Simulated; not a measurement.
## PtSe₂: single-point calculation (part 2 of 2)

PtSe₂ (slab, 12 atoms in the cell); DFT PBE+D3(BJ), scalar-relativistic, plane waves, PAW, no spin polarisation; cutoff 420 eV, 3×3×1 k-mesh, Gaussian smearing of 0.1 eV. The structure derives from an entry of the Crystallography Open Database. It belongs to a series of runs on one base structure; here: the slab at its places in the relaxed adsorbed structure.

Geometry of the input (Å; fractional positions):
```
7.5434  0.0000  0.0000
-3.7717  6.5328  0.0000
0.0000  0.0000  21.4645
Se 0.3333  0.1667  0.3727
Se 0.3333  0.6667  0.3727
Se 0.8333  0.1667  0.3727
Se 0.8333  0.6667  0.3727
Pt -0.0005  -0.0013  0.4330
Pt -0.0005  0.5008  0.4330
Pt 0.4997  -0.0001  0.4323
Pt 0.5008  0.5004  0.4326
Se 0.1676  0.3338  0.4919
Se 0.1675  0.8337  0.4930
Se 0.6656  0.3313  0.4926
Se 0.6656  0.8343  0.4926
```

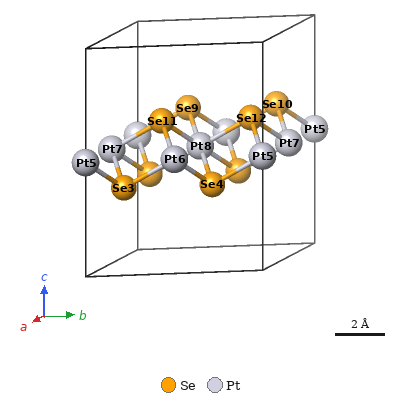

The input geometry (ball-and-stick view of the cell of the calculation, with the vacuum cut short, seen slightly off an axis; atoms are numbered from 1 in the order of the input). An atom can appear more than once, as a periodic image.

What the program printed, continued
```
--- Per-component energies (eV) ---
  E_band       = -6567.160098
  E_kinetic    = 3488.939611
  E_local      = -202055.747907  (includes V_loc(G=0)·N_el)
  E_nonlocal   = -3963.438516
  E_hartree    = 98683.727706
  E_xc         = -1877.320725
  E_vxc        = -1992.023811  (∫ρ·V_xc dr)
  E_paw        = -53111.014786  (= ΣΔE_a)
  E_vpaw       = 587.621619  (= ΣTr[D̂ρ^β])
  E_aug_tail   = -0.004022  (compensation charges beyond the density's cutoff)
  E_efield     = 0.000000  (sawtooth field / dipole correction)
  E_vefield    = -0.000047  (∫n·V_field dr)
  E_ewald      = 64985.439357
  E_disp       = -3.481358  (pairwise vdW)
  E_smearing   = -0.000000  (= −TS)
  E_closure    = -0.000000  (closes the sum)
  Σ components = -93852.900640   (vs F -93852.900640, Δ=0.00e0)
--- Forces (eV/Å), atoms counted from 1 ---
  atom   1  Se    -0.03666106    -0.01291089    -0.01361596
  atom   2  Se    -0.02917468    -0.02444552    -0.01487967
  atom   3  Se     0.03424062     0.01925253     0.01461805
  atom   4  Se     0.01078910     0.00691846     0.02113448
  atom   5  Pt    -0.03577371     0.17907158    -0.09167685
  atom   6  Pt     0.13431640    -0.11905143    -0.09015715
  atom   7  Pt    -0.00238397    -0.00045957     0.04410572
  atom   8  Pt    -0.08060627    -0.04641898    -0.01504038
  atom   9  Se    -0.03558732    -0.02429619     0.13545274
  atom  10  Se    -0.02385706    -0.01336078    -0.02068619
  atom  11  Se    -0.01313317     0.09690874     0.01430805
  atom  12  Se     0.07783022    -0.06120680     0.01641386
  max |Σ_I F_I| component: 2.33e-5 eV/Å
--- Band table (eV; the first three rows and the last of 5) ---
  k-point 0: bands = ["-100.0262", "-100.0082", "-100.0042", "-100.0038", "-54.2693", "-54.2669", "-54.2521", "-54.2504", "-54.2469", "-54.2448", "-54.2438", "-54.2419", "-54.1608", "-54.1394", "-54.1357", "-54.1352", "-48.9653", "-48.9653", "-48.9616", "-48.9616", "-48.9613", "-48.9612", "-48.9598", "-48.9598", "-48.9593", "-48.9592", "-48.9587", "-48.9587", "-48.9536", "-48.9535", "-48.9428", "-48.9427", "-48.9272", "-48.9266", "-48.9234", "-48.9230", "-48.9225", "-48.9220", "-48.9211", "-48.9207", "-48.9205", "-48.9201", "-48.9198", "-48.9194", "-48.9125", "-48.9123", "-48.9122", "-48.9078", "-48.9076", "-48.9066", "-48.9058", "-48.9053", "-48.9048", "-48.9045", "-48.8970", "-48.8903", "-15.5433", "-14.1181", "-14.1123", "-14.1115", "-13.9653", "-13.9615", "-13.9583", "-13.7166", "-7.5981", "-7.5974", "-7.5890", "-6.6826", "-6.6818", "-6.5389", "-6.1887", "-6.1880", "-6.1581", "-5.4329", "-5.4161", "-5.4139", "-5.2734", "-5.2710", "-5.2703", "-4.4007", "-4.4000", "-3.9247", "-3.9231", "-3.9153", "-3.8730", "-3.8684", "-3.8650", "-3.5549", "-3.5480", "-3.5412", "-3.5019", "-3.4968", "-3.4956", "-2.9154", "-2.9151", "-2.9037", "-2.7641", "-2.1318", "-1.6832", "-1.6819", "0.7199", "0.7252", "0.7327", "1.0723", "1.1000", "1.1039", "1.3121", "1.3137", "2.8860", "3.1075", "3.1155", "3.1315", "3.6427", "3.9780", "4.1669", "4.6084", "4.6107", "4.6126", "4.9370", "5.2513"]
  k-point 1: bands = ["-100.0262", "-100.0082", "-100.0042", "-100.0038", "-54.2690", "-54.2667", "-54.2516", "-54.2504", "-54.2460", "-54.2450", "-54.2444", "-54.2433", "-54.1608", "-54.1394", "-54.1357", "-54.1352", "-48.9653", "-48.9652", "-48.9615", "-48.9614", "-48.9613", "-48.9612", "-48.9599", "-48.9598", "-48.9593", "-48.9593", "-48.9588", "-48.9587", "-48.9536", "-48.9535", "-48.9428", "-48.9427", "-48.9272", "-48.9266", "-48.9233", "-48.9229", "-48.9225", "-48.9219", "-48.9211", "-48.9209", "-48.9205", "-48.9202", "-48.9200", "-48.9194", "-48.9125", "-48.9123", "-48.9122", "-48.9078", "-48.9076", "-48.9066", "-48.9058", "-48.9053", "-48.9048", "-48.9046", "-48.8970", "-48.8903", "-15.2660", "-14.5974", "-14.1812", "-14.1742", "-13.9046", "-13.9026", "-13.8425", "-13.7516", "-7.1634", "-7.1579", "-6.9046", "-6.6768", "-6.5130", "-6.3247", "-6.3172", "-6.2820", "-6.2359", "-6.0827", "-5.7343", "-5.7245", "-5.3232", "-5.0884", "-5.0771", "-4.9972", "-4.9914", "-4.8695", "-4.5769", "-4.5367", "-3.8570", "-3.8499", "-3.8377", "-3.6065", "-3.5992", "-3.5090", "-2.9701", "-2.9673", "-2.9349", "-2.5306", "-2.2330", "-2.2267", "-2.1074", "-1.8219", "-1.7610", "-1.7223", "0.0275", "0.1413", "0.2103", "0.2291", "0.6144", "0.6259", "0.9759", "1.0103", "3.3657", "3.7148", "3.9420", "3.9554", "4.0686", "4.5339", "4.7142", "4.8735", "5.1321", "5.3618", "5.5155", "5.5165"]
  k-point 2: bands = ["-100.0262", "-100.0082", "-100.0042", "-100.0038", "-54.2692", "-54.2665", "-54.2508", "-54.2500", "-54.2474", "-54.2454", "-54.2450", "-54.2420", "-54.1608", "-54.1393", "-54.1357", "-54.1352", "-48.9653", "-48.9652", "-48.9616", "-48.9615", "-48.9613", "-48.9611", "-48.9599", "-48.9598", "-48.9594", "-48.9593", "-48.9588", "-48.9587", "-48.9536", "-48.9535", "-48.9428", "-48.9427", "-48.9271", "-48.9266", "-48.9232", "-48.9230", "-48.9223", "-48.9221", "-48.9211", "-48.9207", "-48.9206", "-48.9201", "-48.9200", "-48.9194", "-48.9125", "-48.9123", "-48.9122", "-48.9078", "-48.9076", "-48.9066", "-48.9058", "-48.9053", "-48.9048", "-48.9046", "-48.8970", "-48.8903", "-15.2661", "-14.5975", "-14.1779", "-14.1774", "-13.9058", "-13.9019", "-13.8418", "-13.7517", "-7.1620", "-7.1604", "-6.9047", "-6.6767", "-6.5142", "-6.3231", "-6.3176", "-6.2820", "-6.2370", "-6.0821", "-5.7323", "-5.7249", "-5.3229", "-5.0893", "-5.0745", "-4.9948", "-4.9940", "-4.8693", "-4.5789", "-4.5342", "-3.8627", "-3.8445", "-3.8383", "-3.6076", "-3.6000", "-3.5081", "-2.9704", "-2.9700", "-2.9332", "-2.5315", "-2.2297", "-2.2293", "-2.1064", "-1.8217", "-1.7619", "-1.7221", "0.0274", "0.1391", "0.2067", "0.2324", "0.6208", "0.6211", "0.9777", "1.0116", "3.3654", "3.7147", "3.9387", "3.9580", "4.0682", "4.5340", "4.7143", "4.8732", "5.1321", "5.3617", "5.5147", "5.5166"]
  k-point 4: bands = ["-100.0262", "-100.0082", "-100.0042", "-100.0038", "-54.2690", "-54.2667", "-54.2515", "-54.2504", "-54.2460", "-54.2453", "-54.2443", "-54.2432", "-54.1608", "-54.1394", "-54.1357", "-54.1352", "-48.9653", "-48.9652", "-48.9615", "-48.9615", "-48.9613", "-48.9612", "-48.9599", "-48.9598", "-48.9594", "-48.9592", "-48.9588", "-48.9587", "-48.9536", "-48.9535", "-48.9428", "-48.9427", "-48.9272", "-48.9266", "-48.9233", "-48.9229", "-48.9225", "-48.9219", "-48.9211", "-48.9209", "-48.9206", "-48.9201", "-48.9199", "-48.9195", "-48.9125", "-48.9123", "-48.9122", "-48.9078", "-48.9076", "-48.9066", "-48.9058", "-48.9053", "-48.9048", "-48.9046", "-48.8970", "-48.8903", "-15.2660", "-14.5973", "-14.1814", "-14.1742", "-13.9047", "-13.9026", "-13.8425", "-13.7516", "-7.1634", "-7.1577", "-6.9045", "-6.6768", "-6.5128", "-6.3249", "-6.3172", "-6.2820", "-6.2356", "-6.0828", "-5.7346", "-5.7245", "-5.3231", "-5.0887", "-5.0770", "-4.9973", "-4.9912", "-4.8697", "-4.5772", "-4.5366", "-3.8571", "-3.8495", "-3.8379", "-3.6064", "-3.5989", "-3.5091", "-2.9699", "-2.9670", "-2.9351", "-2.5304", "-2.2332", "-2.2267", "-2.1075", "-1.8220", "-1.7607", "-1.7224", "0.0277", "0.1416", "0.2101", "0.2295", "0.6141", "0.6257", "0.9755", "1.0099", "3.3658", "3.7148", "3.9417", "3.9558", "4.0686", "4.5339", "4.7142", "4.8735", "5.1321", "5.3618", "5.5156", "5.5165"]
```

Summary

```json
{"quantity": "outcome", "value": "converged"}
{"quantity": "electrons treated", "value": "200"}
{"quantity": "free energy", "value": "−93852.9006 eV"}
{"quantity": "vacuum level above the Fermi level, top face", "value": "4.91 eV"}
{"quantity": "vacuum level above the Fermi level, bottom face", "value": "4.91 eV"}
{"quantity": "Fermi energy", "value": "−0.791 eV"}
{"quantity": "gap on the k-point mesh", "value": "1.63 eV"}
{"quantity": "vacuum level above the Fermi level (upper face)", "value": "4.91 eV"}
{"quantity": "largest force (length of the vector)", "value": "0.204 eV/Å"}
{"quantity": "hardware", "value": "4 threads of AMD EPYC (Zen 5), 32 GiB of memory available, shared host"}
{"quantity": "wall time", "value": "6.5 s (CPU time 25 s)"}
{"quantity": "peak memory", "value": "2.7 GiB"}
```

Remarks

Spin–orbit coupling is left out, which matters for Pt.
